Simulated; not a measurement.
```
Nb N
1.0
     2.12866   -2.12866    0.00000
     2.12866    2.12866    0.00000
     0.00000    0.00000    4.38900
Nb N
2 2
Cartesian
  2.1287 0.0000 0.0000
  0.0000 0.0000 2.1945
  0.0000 0.0000 0.0000
  2.1287 0.0000 2.1945
```

Space group I4/mmm; changed on purpose from its base cell (equal xx and yy strain of -3 %, PAW files); computed pressure about 15 GPa in this cell.

Method: DFT, LDA, PAW with the program's default frozen-core files, scalar-relativistic.

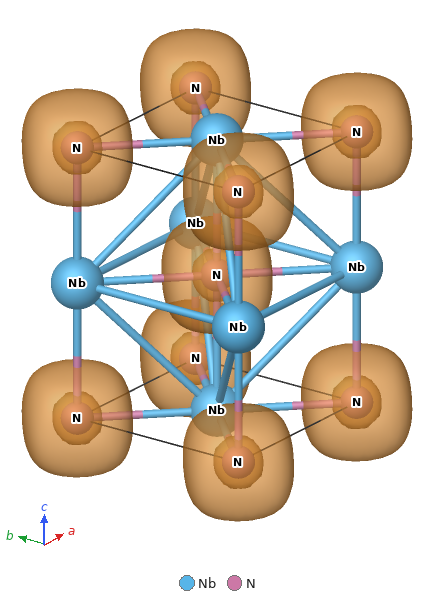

NbN. Isosurface of the ELF at 0.6 (orange), seen at an oblique angle. Only the valence region is drawn (cores and ρ < 0.01 e/Å³ removed). Sticks mark near contacts.

Q: Identify the bonds, lone pairs and shells in this picture.

A: At this value the surface marks out two regions wrapped around N (the valence shell of each), counted in one cell of 4 atoms. Regions shared between cells count once. Along the contacts the grid gives the following. Nb–N (2.13 Å): the ELF peaks at about 0.80 in the valence shell of N, 0.6 Å from its nucleus, and drops to about 0.15 between the two atoms: no shared electron pair shows on this line. Nb–Nb (3.01 Å): the ELF is about 0.20 at the midpoint: no localised pair shows between them.

The run behind this (2 atoms in its input) took 3.5 s of wall time on one thread of Intel Xeon 6975P-C (Granite Rapids), with a peak memory of 0.46 GiB. Command: `dft run input.yaml --threads 1 --pin off --max-ram 3072MiB --backend cpu --events-out ev --progress --plain --runs-dir out`. The host was shared, and the program was a development build.
